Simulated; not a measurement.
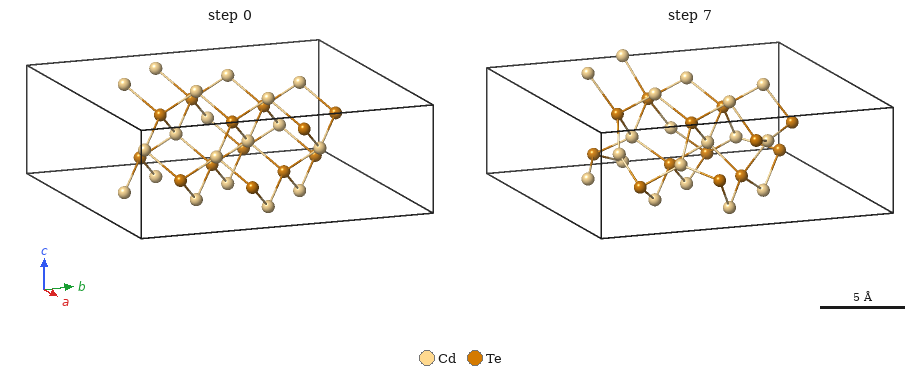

The structure of a wire of composition CdTe before (left) and after (right) a relaxation, at one scale.

A ball-and-stick model of the cell of the calculation, with the vacuum cut short (origin shifted), seen slightly off an axis.

Case: wire along [0 0 1], 26 atoms a period.

Computed with DFT PBE, scalar-relativistic, plane waves, PAW. Set-up: plane-wave cutoff 420 eV; k-point mesh 1 × 1 × 5; occupations gaussian; smearing width 0.05 eV; collinear spin; cell relaxed at fixed a, b, alpha, beta, gamma; force threshold 0.02 eV/Å; at most 45 steps.

**Describe what moved and what it gained.**

The run was cut off at its time limit before it had confirmed the relaxation, so the last structure need not be the relaxed one. The largest moves relative to the centre of the atoms, 1.07 Å, are those of Cd atoms. By element the largest moves are Cd 1.07 Å, Te 0.75 Å. Along the periodic axis the drawn cell goes c 6.617 → 6.465 Å (−2.3 %). Some distances before and after: Te–Te 4.679 → 3.267 Å, Cd–Te 2.865 → 2.702 Å, Cd–Te 2.865 → 3.000 Å, Cd–Te 2.865 → 2.767 Å. Bond angles that change, for instance: Te–Cd–Te 109.5° → 153.9°, Te–Cd–Te 109.5° → 148.9°, Cd–Te–Cd 109.5° → 81.9°. The energy falls by 4.144 eV per cell of the calculation in 7 geometry steps. The largest force component goes from 0.93 to 0.27 eV/Å.

Run time: the PBE cell relaxation behind this (26 atoms in its input) was stopped at its time limit after 39 min of wall time on 4 threads of Intel Xeon Platinum 8488C (Sapphire Rapids), with a peak memory of 8.5 GiB. Command: `dft run input.yaml --threads 4 --pin off --max-ram 11264MiB --backend cpu --events-out ev --progress --plain --runs-dir out`. The host was shared, and the program was a development build.
